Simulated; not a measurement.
A series of calculations on SiO₂

## 1. Relaxation

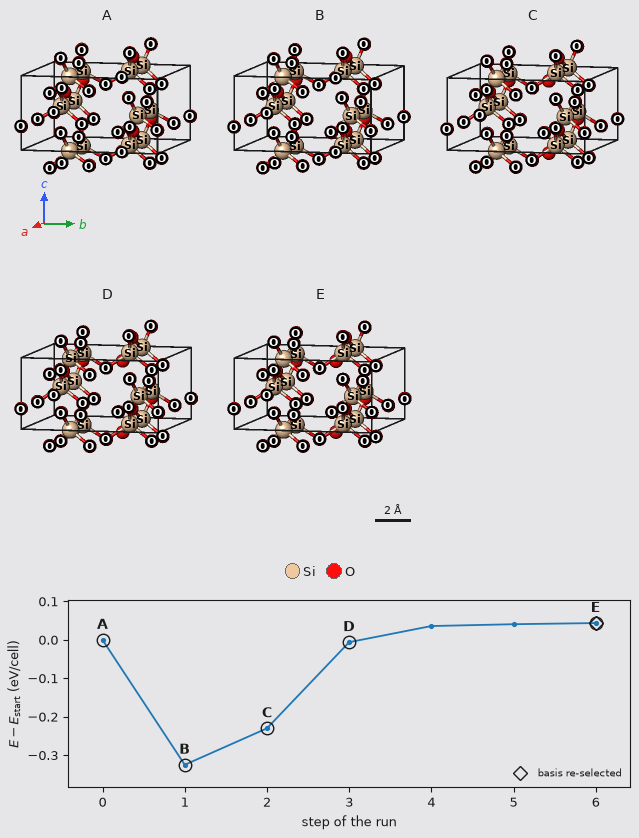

Frames of a relaxation of crystalline SiO₂ (set up in Ama2), marked on the history of the run. The picture is a ball-and-stick view of the conventional cell (2 times the calculation's cell), seen slightly off an axis. Lengths and directions refer to the drawn axes.

Case: relaxed at 20 GPa.

These are results of DFT r2SCAN, scalar-relativistic, plane waves, PAW, not measurements. Settings: plane-wave cutoff 500 eV; k-point mesh 4 × 6 × 6; occupations gaussian; smearing width 0.02 eV; target pressure 20 GPa; no spin polarisation; cell and atoms relaxed; force threshold 0.008 eV/Å; at most 50 steps.

Question: Describe the path.

Answer: Over 5 accepted moves (6 points after the start) the energy rises by 43.9 meV per cell of the calculation. With the target pressure of 20 GPa, the enthalpy E + pV changes by −0.550 eV per cell of the calculation. Largest force component: 1.6 eV/Å at the start, 0.0034 eV/Å at the end. Pressure: 31.70 GPa at the start and 20.02 GPa at the end. The SCF was repeated once at an unchanged geometry on a basis and grid sized afresh for the cell, which shifted the energy by 3.0 meV per cell of the calculation at most. The largest moves relative to the cell, 0.15 Å, are those of O atoms. Largest moves by element: O 0.15 Å, Si 0.03 Å. Cell: a 7.613 → 7.619 Å (+0.1 %), b 8.052 → 8.141 Å (+1.1 %), c 4.291 → 4.088 Å (−4.7 %). Volume −3.6 %. Near-neighbour distances that change, for instance: O–Si 1.562 → 1.600 Å. Among the angles between lasting bonds that change: Si–O–Si 129.4° → 122.1°, Si–O–Si 125.8° → 119.6°, Si–O–Si 122.2° → 116.3°. The space group stays Ama2 (No. 40). Energy changes below include the shifts from bases selected anew. From step 0 to 1: O atoms move most (0.02 Å), volume +0.5 %, energy −0.325 eV per cell of the calculation. From step 1 to 2: O atoms move most (0.09 Å), volume −2.3 %, energy +94.8 meV per cell of the calculation. From step 2 to 3: O atoms move most (0.02 Å), volume −1.5 %, energy +0.224 eV per cell of the calculation. From step 3 to 6: O atoms move most (0.02 Å), volume −0.3 %, energy +49.8 meV per cell of the calculation.

## 2. Relaxation

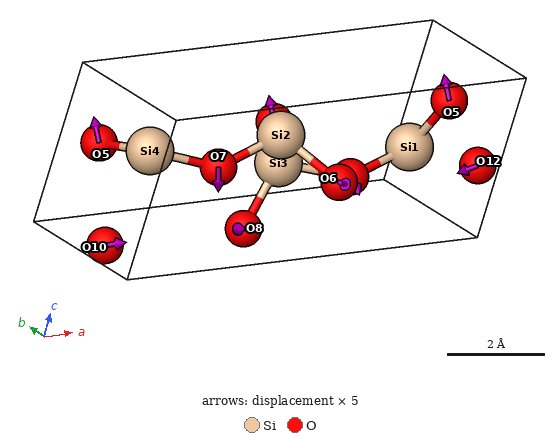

A relaxation of a crystal of SiO$_{2}$ (set up in Ama2). The starting structure is drawn; purple arrows show the displacements (the part carried along by the change of the cell is left out), 5 times their true length.

A ball-and-stick model of the cell of the calculation, seen slightly off an axis.

Case: relaxed at 5 GPa.

Theory: DFT r2SCAN, scalar-relativistic, plane waves, PAW. Set-up: plane-wave cutoff 500 eV; k-point mesh 4 × 6 × 6; occupations gaussian; smearing width 0.02 eV; target pressure 5 GPa; no spin polarisation; cell and atoms relaxed; force threshold 0.008 eV/Å; at most 50 steps.

Question: Atoms of which element are displaced furthest, and by how much?

Answer: Oxygen: up to 0.12 Å, against 0.02 Å for silicon.

Question: What happened in the run?

Answer: The largest moves relative to the cell, 0.12 Å, are those of O atoms. By element the largest moves are O 0.12 Å, Si 0.02 Å. The drawn cell changes as follows: a 7.931 → 7.990 Å (+0.7 %), b = c 4.807 → 4.815 Å (+0.2 %), α 121.6° → 122.5°; the volume changes by +0.1 %. Among the contacts that change: O–Si 1.567 → 1.606 Å. Bond angles that change, for instance: Si–O–Si 136.1° → 128.8°, Si–O–Si 139.0° → 132.2°, Si–O–Si 142.2° → 135.8°. The space group stays Ama2 (No. 40). The energy falls by 0.540 eV per cell of the calculation in 5 accepted moves (6 points after the start). With the target pressure of 5 GPa, the enthalpy E + pV changes by −0.535 eV per cell of the calculation. Largest force component: 1.3 eV/Å at the start, 0.0055 eV/Å at the end. The pressure goes from 19.13 to 5.00 GPa. The SCF was repeated once at an unchanged geometry on a basis and grid sized afresh for the cell, which shifted the energy by less than 0.05 meV per cell of the calculation at most. Cost: 2.3 min on 2 threads of AMD EPYC 7R43 64-Core Processor (Zen 3), with other jobs on the host, peak memory 0.85 GiB.

## 3. A change

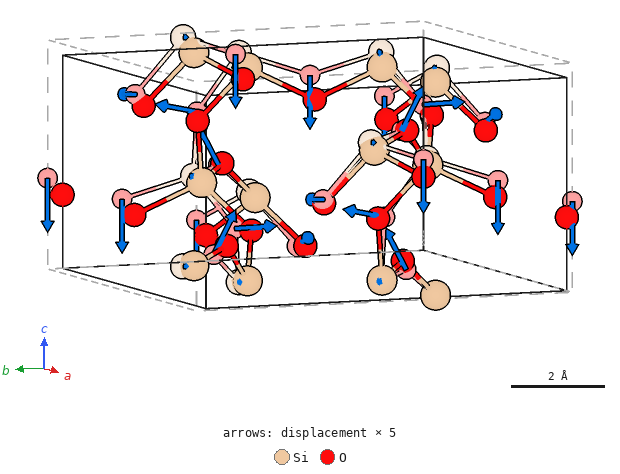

A crystal of SiO2 (set up in Ama2), drawn pale, and a changed version of it, drawn solid. The blue arrows show how the atoms are displaced (without the part that the change of the cell carries along), magnified 5 times. The picture is a ball-and-stick view of the conventional cell (2 times the calculation's cell), seen from a free direction. Lengths and directions refer to the drawn axes.

Method: DFT r2SCAN, scalar-relativistic, plane waves, PAW. Settings: plane-wave cutoff 500 eV; k-point mesh 4 × 6 × 6; occupations gaussian; smearing width 0.02 eV; no spin polarisation.

**What was done to the structure, and with what result?**

The crystal is put under a hydrostatic pressure of 5 GPa. Cell and atoms are relaxed at that pressure. It costs 29.0 meV per atom. Pressure: 0.0 GPa before, 5.0 GPa after. The volume changes by −13.9 %, with a 8.291 → 7.990 Å (−3.6 %), b 8.793 → 8.445 Å (−4.0 %), c 4.977 → 4.629 Å (−7.0 %). The largest moves relative to the cell, 0.24 Å, are those of O atoms. Largest moves by element: O 0.24 Å, Si 0.03 Å. Among the bonded contacts that change: O–Si 1.612 → 1.606 to 1.613 Å. The space group stays Ama2 (No. 40).

## 4. Series

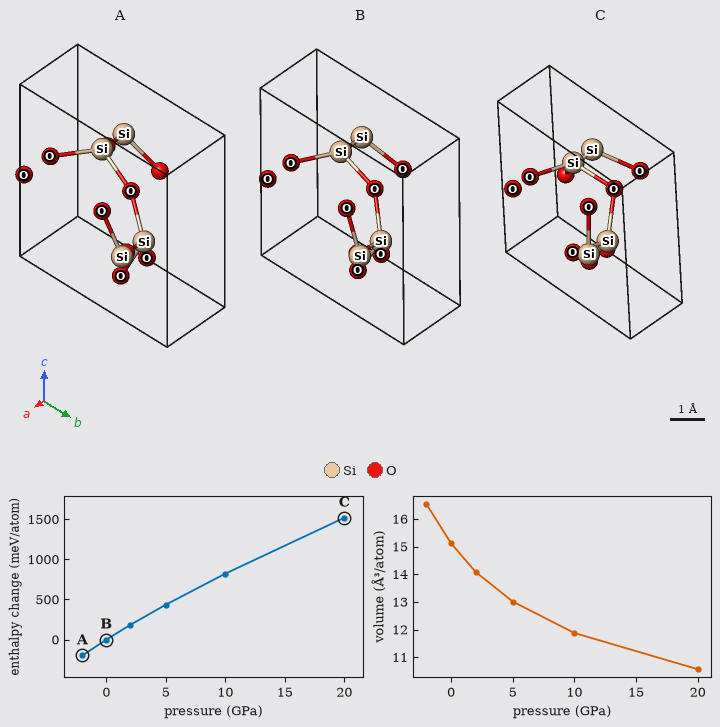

Members of a series of calculations on a crystal of SiO$_{2}$ (set up in Ama2), marked on the first curve. A ball-and-stick model of the cell of the calculation, seen slightly off an axis.

The calculation used an electronic-structure code, DFT r2SCAN, scalar-relativistic, plane waves, PAW. (plane-wave cutoff 500 eV; k-point mesh 4 × 6 × 6; occupations gaussian; smearing width 0.02 eV; no spin polarisation)

Describe the series.

Answer. The structure is relaxed at several pressures. A (pressure −2.0 GPa): enthalpy change −197 meV/atom, volume 16.54 Å³ per atom. B (pressure 0.0 GPa): enthalpy change 0.0 meV/atom, volume 15.12 Å³ per atom. C (pressure 20.0 GPa): enthalpy change 1518 meV/atom, volume 10.57 Å³ per atom. The rest compares A with C. Cell: a 8.504 → 7.619 Å (−10.4 %), b = c 5.198 → 4.555 Å (−12.4 %), α 120.2° → 126.7°. Volume −36.1 %. Near-neighbour distances before and after: O–Si 1.612 → 1.592 to 1.602 Å.
